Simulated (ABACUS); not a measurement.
Run report: Ir, geometry relaxation (part 2 of 3)

Ir (Fm-3m, 1 atom in the cell); Kohn-Sham DFT of a periodic cell, PW91, PseudoDojo NC SR 0.4.1 PBE standard, no spin polarisation (ABACUS 3.10.1); cutoff 925.19 eV, 10×10×10 k-mesh, fermi-dirac of 0.05 eV. The structure derives from an entry of the Crystallography Open Database.

Geometry of the input (Å; fractional positions):
```
0.0000  1.9156  1.9156
1.9156  0.0000  1.9156
1.9156  1.9156  0.0000
Ir 0.0000  0.0000  0.0000
```

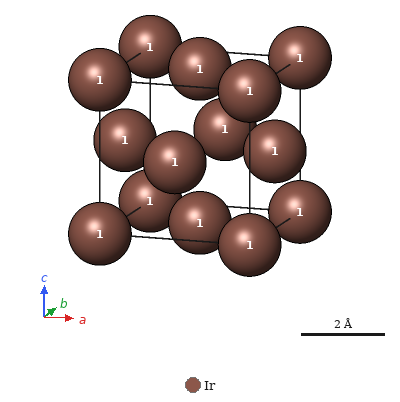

Figure 1. The starting structure (spheres-only view of the cell 4 times as large as that of the calculation, set on its symmetry axes, seen slightly off an axis; atoms are numbered from 1 in the order of the input).

Log, continued
```
----------------------------------------------------------
 E_KohnSham     -230.4861195793      -3135.9245361874
 E_Harris       -230.5198196765      -3136.3830495336
 E_Fermi        1.9227079674         26.1597839462
----------------------------------------------------------

 PW ALGORITHM --------------- ION=   1  ELEC=   4--------------------------------

 Density error is 2.64315559143e-07
                          Error Threshold = 3.58804142926e-07
----------------------------------------------------------
     Energy           Rydberg                 eV
----------------------------------------------------------
 E_KohnSham     -230.4861244072      -3135.9246018745
 E_Harris       -230.4867076355      -3135.9325371028
 E_Fermi        1.9216151718         26.1449156991
----------------------------------------------------------

 PW ALGORITHM --------------- ION=   1  ELEC=   5--------------------------------

 Density error is 1.71089309931e-08
                          Error Threshold = 1.55479740673e-09
----------------------------------------------------------
     Energy           Rydberg                 eV
----------------------------------------------------------
 E_KohnSham     -230.4861246336      -3135.9246049558
 E_Harris       -230.4851618638      -3135.9115058001
 E_Fermi        1.9216040322         26.1447641381
----------------------------------------------------------

 PW ALGORITHM --------------- ION=   1  ELEC=   6--------------------------------

 Density error is 1.94146647051e-10
                          Error Threshold = 1.00640770548e-10
----------------------------------------------------------
     Energy           Rydberg                 eV
----------------------------------------------------------
 E_KohnSham     -230.4861246375      -3135.9246050082
 E_KS(sigma->0) -230.4858017426      -3135.9202117974
 E_Harris       -230.4861694032      -3135.9252140771
 E_band         -5.8166865230        -79.1400801933
 E_one_elec     -32.5625514933       -443.0362417268
 E_Hartree      29.0193366620        394.8283307836
 E_xc           -43.9256875798       -597.6396396525
 E_Ewald        -183.0165764366      -2490.0682679908
 E_entropy(-TS) -0.0006457899        -0.0087864217
 E_descf        0.0000000000         0.0000000000
 E_exx          0.0000000000         0.0000000000
 E_Fermi        1.9216330503         26.1451589487
----------------------------------------------------------

 charge density convergence is achieved
 final etot is -3135.924605 eV
 EFERMI = 26.145158949 eV

 STATE ENERGY(eV) AND OCCUPATIONS    NSPIN == 1
[... levels at 12 further k points ...]

------------------------------------------------------------------------------------------
 TOTAL-FORCE (eV/Angstrom)
------------------------------------------------------------------------------------------
                       Ir1         0.0000000000         0.0000000000         0.0000000000
------------------------------------------------------------------------------------------

----------------------------------------------------------------
 TOTAL-STRESS (KBAR)
----------------------------------------------------------------
       122.0295916238         0.0000000000        -0.0000000000
        -0.0000000000       122.0295916238         0.0000000000
        -0.0000000000         0.0000000000       122.0295916238
----------------------------------------------------------------
 TOTAL-PRESSURE: 122.029592 KBAR

 Largest gradient in force is 0.000000 eV/A.
 Threshold is 0.010000 eV/A.

 Largest gradient in stress is 122.029592 kbar.
 Threshold is 0.500000 kbar.

 Relaxation is not converged yet!
CARTESIAN COORDINATES ( UNIT =       5.119395628300 Bohr ).
    atom                   x                   y                   z     mag                  vx                  vy                  vz
tauc_Ir1            0.0000000000        0.0000000000        0.0000000000  0.0000        0.0000000000        0.0000000000        0.0000000000

                          Volume (Bohr^3) = 110.941169
                             Volume (A^3) = 16.439765

 Lattice vectors: (Cartesian coordinate: in unit of a_0)
            +0.000000           +0.744964           +0.744964
            +0.744964           +0.000000           +0.744964
            +0.744964           +0.744964           -0.000000
 Reciprocal vectors: (Cartesian coordinate: in unit of 2 pi/a_0)
            -0.671173           +0.671173           +0.671173
            +0.671173           -0.671173           +0.671173
            +0.671173           +0.671173           -0.671173

 -------------------------------------------
 STEP OF RELAXATION : 2
 -------------------------------------------

[... set-up of the moved cell ...]

 PW ALGORITHM --------------- ION=   2  ELEC=   1--------------------------------
 Notice: Threshold on eigenvalues was too large.
 hsover_error=0.170000 > DRHO=0.000036
 Origin diag ethr = 0.010000
 New diag ethr = 0.000000

 Density error is 0.000032985158
                          Error Threshold = 0.000000210830
----------------------------------------------------------
     Energy           Rydberg                 eV
----------------------------------------------------------
 E_KohnSham     -230.4715440541      -3135.7262259933
 E_Harris       -230.4760857935      -3135.7880195287
 E_Fermi        1.5704356595         21.3668733111
----------------------------------------------------------

[... 3 further cycles ...]
 PW ALGORITHM --------------- ION=   2  ELEC=   5--------------------------------

 Density error is 0.000000000158
                          Error Threshold = 0.000000000080
----------------------------------------------------------
     Energy           Rydberg                 eV
----------------------------------------------------------
 E_KohnSham     -230.4715465189      -3135.7262595298
 E_KS(sigma->0) -230.4711451803      -3135.7207990371
 E_Harris       -230.4716397273      -3135.7275276941
 E_band         -10.9364347203       -148.7978280005
 E_one_elec     -46.1467121007       -627.8582285347
 E_Hartree      33.1207973381        450.6315661012
 E_xc           -43.7288070675       -594.9609428603
 E_Ewald        -173.7160220116      -2363.5277332506
 E_entropy(-TS) -0.0008026773        -0.0109209853
 E_descf        0.0000000000         0.0000000000
 E_exx          0.0000000000         0.0000000000
 E_Fermi        1.5705113260         21.3679028073
----------------------------------------------------------

 charge density convergence is achieved
 final etot is -3135.72625952978 eV
 EFERMI = 21.36790280726 eV

 STATE ENERGY(eV) AND OCCUPATIONS    NSPIN == 1
[... levels at 12 further k points ...]

------------------------------------------------------------------------------------------
 TOTAL-FORCE (eV/Angstrom)
------------------------------------------------------------------------------------------
                       Ir1         0.0000000000         0.0000000000         0.0000000000
------------------------------------------------------------------------------------------

----------------------------------------------------------------
 TOTAL-STRESS (KBAR)
----------------------------------------------------------------
      -317.2437037841         0.0000000000         0.0000000000
         0.0000000000      -317.2437037841        -0.0000000000
         0.0000000000        -0.0000000000      -317.2437037841
----------------------------------------------------------------
 TOTAL-PRESSURE: -317.243704 KBAR

 Largest gradient in force is 0.000000 eV/A.
 Threshold is 0.010000 eV/A.

 Largest gradient in stress is 317.243704 kbar.
 Threshold is 0.500000 kbar.

 Relaxation is not converged yet!
CARTESIAN COORDINATES ( UNIT =       5.119395628300 Bohr ).
    atom                   x                   y                   z     mag                  vx                  vy                  vz
tauc_Ir1            0.0000000000        0.0000000000        0.0000000000  0.0000        0.0000000000        0.0000000000        0.0000000000

                          Volume (Bohr^3) = 98.174405
                             Volume (A^3) = 14.547929

 Lattice vectors: (Cartesian coordinate: in unit of a_0)
            -0.000000           +0.715216           +0.715216
            +0.715216           +0.000000           +0.715216
            +0.715216           +0.715216           -0.000000
 Reciprocal vectors: (Cartesian coordinate: in unit of 2 pi/a_0)
            -0.699089           +0.699089           +0.699089
            +0.699089           -0.699089           +0.699089
            +0.699089           +0.699089           -0.699089

 -------------------------------------------
 STEP OF RELAXATION : 3
 -------------------------------------------

[... set-up of the moved cell ...]

 PW ALGORITHM --------------- ION=   3  ELEC=   1--------------------------------
 Notice: Threshold on eigenvalues was too large.
 hsover_error=0.170000 > DRHO=0.000102
 Origin diag ethr = 0.010000
 New diag ethr = 0.000001

 Density error is 0.000109585516
                          Error Threshold = 0.000000602751
----------------------------------------------------------
     Energy           Rydberg                 eV
----------------------------------------------------------
 E_KohnSham     -230.4873640394      -3135.9414679358
 E_Harris       -230.4931240266      -3136.0198365829
 E_Fermi        1.8407606928         25.0448340765
----------------------------------------------------------

[... 2 further cycles ...]
 PW ALGORITHM --------------- ION=   3  ELEC=   4--------------------------------

 Density error is 0.000000001899
                          Error Threshold = 0.000000000953
----------------------------------------------------------
     Energy           Rydberg                 eV
----------------------------------------------------------
 E_KohnSham     -230.4873698109      -3135.9415464608
 E_KS(sigma->0) -230.4870323663      -3135.9369552918
 E_Harris       -230.4871885924      -3135.9390808572
 E_band         -7.0015705281        -95.2612541311
 E_one_elec     -35.5631283020       -483.8611836118
 E_Hartree      29.8955977936        406.7504751089
 E_xc           -43.8777304687       -596.9871496819
 E_Ewald        -180.9414339447      -2461.8345059381
 E_entropy(-TS) -0.0006748891        -0.0091823379
 E_descf        0.0000000000         0.0000000000
 E_exx          0.0000000000         0.0000000000
 E_Fermi        1.8402483771         25.0378636639
----------------------------------------------------------

 charge density convergence is achieved
 final etot is -3135.94154646077 eV
 EFERMI = 25.03786366390 eV

 STATE ENERGY(eV) AND OCCUPATIONS    NSPIN == 1
[... levels at 12 further k points ...]

------------------------------------------------------------------------------------------
 TOTAL-FORCE (eV/Angstrom)
------------------------------------------------------------------------------------------
                       Ir1         0.0000000000         0.0000000000         0.0000000000
------------------------------------------------------------------------------------------

----------------------------------------------------------------
 TOTAL-STRESS (KBAR)
----------------------------------------------------------------
        -6.3941712696        -0.0000000000         0.0000000000
        -0.0000000000        -6.3941712696         0.0000000000
        -0.0000000000         0.0000000000        -6.3941712696
----------------------------------------------------------------
 TOTAL-PRESSURE: -6.394171 KBAR

 Largest gradient in force is 0.000000 eV/A.
 Threshold is 0.010000 eV/A.

 Largest gradient in stress is 6.394171 kbar.
 Threshold is 0.500000 kbar.

 Relaxation is not converged yet!
CARTESIAN COORDINATES ( UNIT =       5.119395628300 Bohr ).
    atom                   x                   y                   z     mag                  vx                  vy                  vz
tauc_Ir1            0.0000000000        0.0000000000        0.0000000000  0.0000        0.0000000000        0.0000000000        0.0000000000

                          Volume (Bohr^3) = 98.174405
                             Volume (A^3) = 14.547929
```

Command: `OMP_NUM_THREADS=1 mpirun -np 4 abacus > log`.
